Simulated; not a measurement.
# SiO2 (Fddd): further runs, part 2 of 2

## (3) Relaxation of cell and atoms, r2SCAN+D3(BJ)

input.yaml

```yaml
crystal:
  lattice:
    - [0.0, 4.71625711, 7.3627753715]
    - [2.3595806657, 0.0, 7.3627753715]
    - [2.3595806657, 4.71625711, 0.0]
  atoms:
    - { symbol: Si, position: [0.93676892, 0.93676892, 0.56323108] }
    - { symbol: Si, position: [0.68676892, 0.68676892, 0.31323108] }
    - { symbol: Si, position: [0.31323108, 0.31323108, 0.68676892] }
    - { symbol: Si, position: [0.56323108, 0.56323108, 0.93676892] }
    - { symbol: O, position: [0.0634396, 0.4365604, 0.0634396] }
    - { symbol: O, position: [0.4365604, 0.0634396, 0.4365604] }
    - { symbol: O, position: [0.8134396, 0.1865604, 0.8134396] }
    - { symbol: O, position: [0.1865604, 0.8134396, 0.1865604] }
    - { symbol: O, position: [0.125, 0.625, 0.625] }
    - { symbol: O, position: [0.625, 0.625, 0.625] }
    - { symbol: O, position: [0.625, 0.625, 0.125] }
    - { symbol: O, position: [0.625, 0.125, 0.625] }
hamiltonian:
  xc: r2scan
  pseudopotentials: { kind: paw }
  dispersion: d3bj
kpoints:
  mp_grid: { grid: [7, 7, 7] }
scf:
  occupations: { method: fermi_dirac, width: 0.05 }
output:
  forces: true
  stress: true
  eigenvalues: true
  write_density: true
  write_potential: true
  elf: true
  volumetric_format: npy
relax:
  f_tol: 0.01
  max_steps: 40
  cell: { stress_tol: 0.05 }
```

Potentials or basis: built-in PAW.

Run with:

```
$ dft run input.yaml --threads 4 --pin off --max-ram 11264MiB --backend cpu --events-out ev --progress --plain --runs-dir out
```

It took 1.8 min on 4 threads of Arm Neoverse V1, shared host; peak memory 1.4 GiB.

Results (log left out):

```yaml
Free_energy: -7120.9804 eV
Relaxed_volume: 13.57 Å³/atom
Relaxed_cell: a = 8.731 Å, b = 7.722 Å, c = 5.260 Å, α = 82.17°, β = 61.19°, γ = 36.64°
Space_group_after_relaxing: Fddd (No. 70)
Energy_gained_by_relaxing: 0.3 meV/atom
Ionic_steps: 6
Pressure_after_relaxing: 0.0 GPa
Band_gap_on_the_k_mesh: 6.43 eV, direct
```

Forces on the atoms (eV/Å):
```
Si   0.000  0.000 -0.002
Si   0.000  0.000 -0.002
Si   0.000  0.000  0.002
Si   0.000  0.000  0.002
O    0.000  0.001  0.000
O    0.000 -0.001  0.000
O    0.000  0.001  0.000
O    0.000 -0.001  0.000
O    0.000  0.000  0.000
O    0.000  0.000  0.000
O    0.000  0.000  0.000
O    0.000  0.000  0.000
```

Step by step:
| step | energy change (eV) | largest force (eV/Å) | volume (Å³) |
| --- | --- | --- | --- |
| 1 | 0.0000 | 0.0650 | 163.87 |
| 2 | -0.0020 | 0.0379 | 163.45 |
| 3 | -0.0035 | 0.0276 | 162.82 |
| 4 | -0.0037 | 0.0119 | 162.77 |
| 5 | -0.0037 | 0.0021 | 162.78 |
| 6 | -0.0033 | 0.0020 | 162.78 |

Final structure:
```
Si O
1.0
     0.00000    4.70461    7.35554
     2.35203    0.00000    7.35554
     2.35203    4.70461    0.00000
Si O
4 8
Direct
  0.93694 0.93694 0.56306
  0.68694 0.68694 0.31306
  0.31306 0.31306 0.68694
  0.56306 0.56306 0.93694
  0.06453 0.43547 0.06453
  0.43547 0.06453 0.43547
  0.81453 0.18547 0.81453
  0.18547 0.81453 0.18547
  0.12500 0.62500 0.62500
  0.62500 0.62500 0.62500
  0.62500 0.62500 0.12500
  0.62500 0.12500 0.62500
```

Levels at points of the mesh, in eV from the valence-band top:
| k point | band 28 | band 29 | band 30 | band 31 | band 32 | band 33 | band 34 | band 35 | band 36 | band 37 |
| --- | --- | --- | --- | --- | --- | --- | --- | --- | --- | --- |
| (0.00, 0.00, 0.00) | -0.77 | -0.61 | -0.44 | -0.02 | 0.00 | 6.43 | 9.22 | 9.24 | 9.53 | 9.55 |

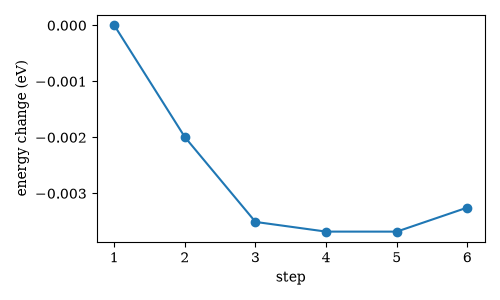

Energy along the run.

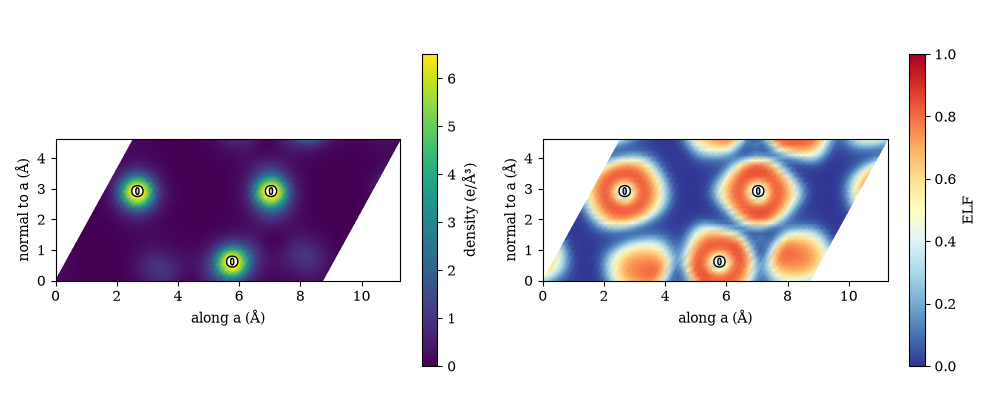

Density (left) and ELF (right) in the ac plane at y = 0.625 (fractional), which holds O. Only atoms in the plane are labelled; the density scale stops at 6.51 e/Å³. Both are smooth PAW fields of the valence electrons: close to the nuclei they are not physical.

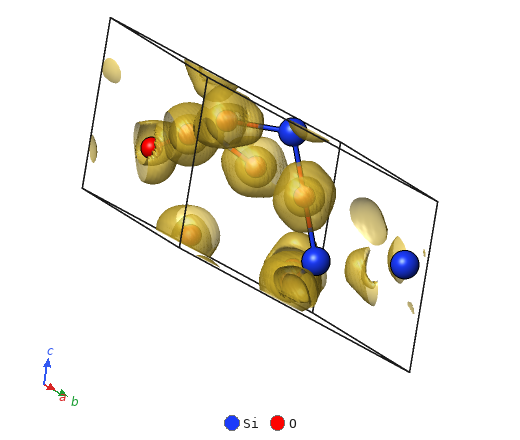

Surface of ELF = 0.80, just under the lower of the main maxima, in one cell; it is cut at the cell's faces.

Maxima of ELF: 0.86 beside O, off the lines to its neighbours, 0.6 Å from O; 0.86 on the O–Si line, 0.7 Å from O; 0.85 in the shell around O, 0.7 Å from O.

Caveat: odd divisions of the mesh miss points on the zone boundary, where band edges often lie, so the gap on the mesh can be too wide; the plane-wave basis is chosen anew once the cell has moved, so the energies of steps on either side of that aren't comparable; the dispersion damping was fitted for another functional or another form of the correction. A k mesh can miss the band edges.

## (4) Single point, PBE

input.yaml, as its differences from that of step 3:

```diff
@@ -19,5 +19,4 @@
 hamiltonian:
-  xc: r2scan
+  xc: pbe
   pseudopotentials: { kind: paw }
-  dispersion: d3bj
 kpoints:
@@ -26,2 +25,4 @@
   occupations: { method: fermi_dirac, width: 0.05 }
+basis:
+  ecutwfc: "350 eV"
 output:
@@ -34,5 +35 @@
   volumetric_format: npy
-relax:
-  f_tol: 0.01
-  max_steps: 40
-  cell: { stress_tol: 0.05 }
```

Run with:

```
$ dft run input.yaml --threads 4 --pin off --max-ram 11264MiB --backend cpu --events-out ev --progress --plain --runs-dir out
```

Run time: 7.1 s. Hardware: 4 threads of Arm Neoverse V1, shared host; peak memory 0.64 GiB.

It converged, with:

| Property | Result |
| --- | --- |
| Free energy | -7095.4214 eV |
| Pressure | 4.9 GPa |
| Largest force | 0.359 eV/Å |
| Band gap on the k mesh | 5.77 eV, direct |

Forces on the atoms (eV/Å):
```
Si   0.000  0.000  0.067
Si   0.000  0.000  0.067
Si   0.000  0.000 -0.067
Si   0.000  0.000 -0.067
O    0.000  0.359  0.000
O    0.000 -0.359  0.000
O    0.000  0.359  0.000
O    0.000 -0.359  0.000
O    0.000  0.000  0.000
O    0.000  0.000  0.000
O    0.000  0.000  0.000
O    0.000  0.000  0.000
```

Stress tensor (GPa, compression positive):
```
4.80 0.00 0.00
0.00 5.05 0.00
0.00 0.00 4.86
```

Levels at points of the mesh, in eV from the valence-band top:
```
           k point  band 28  band 29  band 30  band 31  band 32  band 33  band 34  band 35  band 36  band 37
(0.00, 0.00, 0.00)    -0.76    -0.64    -0.44    -0.04     0.00     5.77     8.32     8.41     8.71     8.83
```

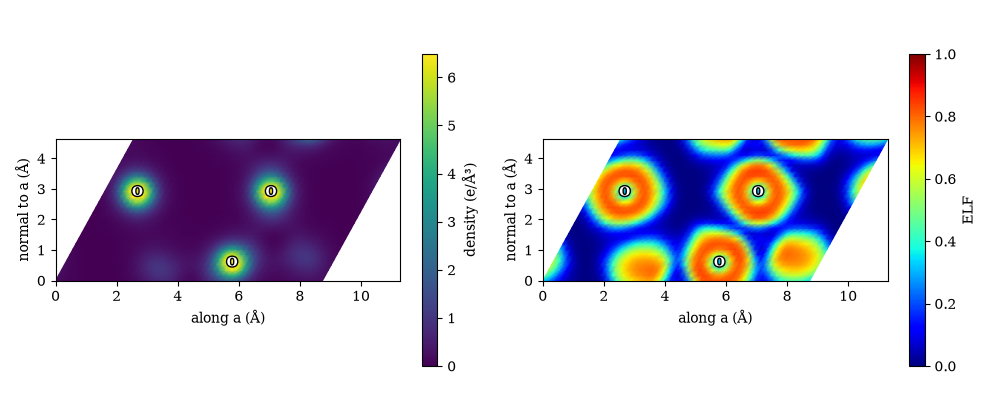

Density (left) and ELF (right) in the ac plane at y = 0.625 (fractional), which holds O. Only atoms in the plane are labelled; the density scale stops at 6.49 e/Å³. Both are smooth PAW fields of the valence electrons: close to the nuclei they are not physical.

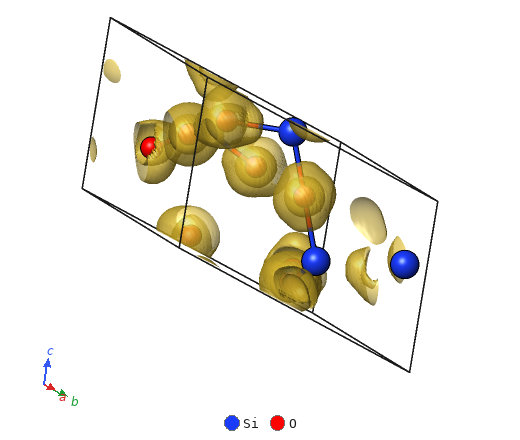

Surface of ELF = 0.80, just under the lower of the main maxima, in one cell; it is cut at the cell's faces.

Maxima of ELF: 0.87 beside O, off the lines to its neighbours, 0.6 Å from O; 0.86 on the O–Si line, 0.7 Å from O; 0.85 in the shell around O, 0.7 Å from O.

Caveat: odd divisions of the mesh miss points on the zone boundary, where band edges often lie, so the gap on the mesh can be too wide; the pressure holds a Pulay correction of +5.9 GPa for the finite cutoff; the cutoff lies under the one recommended for these potentials. A k mesh can miss the band edges.

## (5) Single point, PBE

input.yaml, as its differences from that of step 4:

```diff
@@ -22,7 +22,5 @@
 kpoints:
-  mp_grid: { grid: [7, 7, 7] }
+  mp_grid: { grid: [5, 5, 5] }
 scf:
   occupations: { method: fermi_dirac, width: 0.05 }
-basis:
-  ecutwfc: "350 eV"
 output:
```

Run with:

```
$ dft run input.yaml --threads 4 --pin off --max-ram 11264MiB --backend cpu --events-out ev --progress --plain --runs-dir out
```

It took 4.1 s on 4 threads of Arm Neoverse V1, shared host; peak memory 0.6 GiB.

It converged, with:

```
Free energy            : -7096.1289 eV
Pressure               : 5.0 GPa
Largest force          : 0.366 eV/Å
Band gap on the k mesh : 5.78 eV, direct
```

Forces on the atoms (eV/Å):
```
Si   0.000  0.000  0.068
Si   0.000  0.000  0.068
Si   0.000  0.000 -0.068
Si   0.000  0.000 -0.068
O    0.000  0.366  0.000
O    0.000 -0.366  0.000
O    0.000  0.366  0.000
O    0.000 -0.366  0.000
O    0.000  0.000  0.000
O    0.000  0.000  0.000
O    0.000  0.000  0.000
O    0.000  0.000  0.000
```

Stress tensor (GPa, compression positive):
```
4.87 0.00 0.00
0.00 5.14 0.00
0.00 0.00 4.96
```

Levels at points of the mesh, in eV from the valence-band top:
```csv
k point,band 30,band 31,band 32,band 33,band 34,band 35
"(0.00, 0.00, 0.00)",-0.44,-0.04,0.00,5.78,8.33,8.41
```

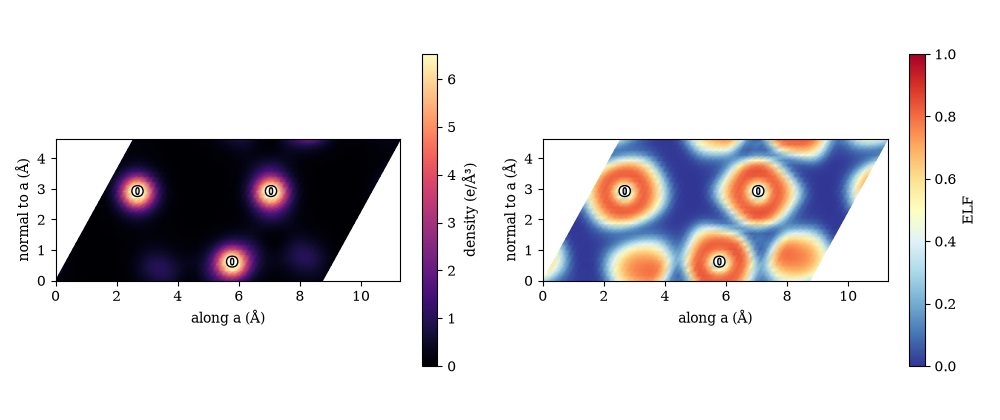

Density (left) and ELF (right) in the ac plane at y = 0.625 (fractional), which holds O. Only atoms in the plane are labelled; the density scale stops at 6.52 e/Å³. Both are smooth PAW fields of the valence electrons: close to the nuclei they are not physical.

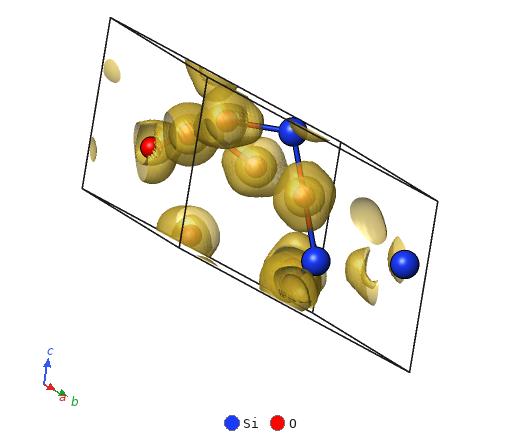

Surface of ELF = 0.80, just under the lower of the main maxima, in one cell; it is cut at the cell's faces.

The highest ELF values outside the cores: 0.86 beside O, off the lines to its neighbours, 0.6 Å from O; 0.86 on the O–Si line, 0.7 Å from O; 0.85 in the shell around O, 0.7 Å from O.

Caveat: odd divisions of the mesh miss points on the zone boundary, where band edges often lie, so the gap on the mesh can be too wide; the pressure holds a Pulay correction of +0.6 GPa for the finite cutoff.

## (6) Summary

| task | level | cell | k mesh | cutoff (eV) | gap on the mesh (eV) | pressure (GPa) | V0 (Å³/atom) | largest force (eV/Å) |
| --- | --- | --- | --- | --- | --- | --- | --- | --- |
| relaxation of cell and atoms | RPBE | relaxed | 7 × 7 × 7 | 420 | 5.66 | 0.0 | 14.28 | - |
| relaxation of cell and atoms | r2SCAN+D3(BJ) | relaxed | 7 × 7 × 7 | 500 | 6.43 | 0.0 | 13.57 | - |
| single point | PBE | as given | 7 × 7 × 7 | 350 | 5.77 | 4.9 | - | 0.36 |
| single point | PBE | as given | 5 × 5 × 5 | 420 | 5.78 | 5.0 | - | 0.37 |

Alike in all rows: potentials or basis built-in PAW; no spin polarisation; smearing fermi-dirac 0.05 eV.

Caveats: odd divisions of the mesh miss points on the zone boundary, where band edges often lie, so the gap on the mesh can be too wide; the plane-wave basis is chosen anew once the cell has moved, so the energies of steps on either side of that aren't comparable (some runs); the dispersion damping was fitted for another functional or another form of the correction (some runs); the pressure holds a Pulay correction of +5.9 GPa for the finite cutoff (some runs); the cutoff lies under the one recommended for these potentials (some runs).

Total energies depend on the potentials used, so only differences within one code and one set of settings carry meaning.
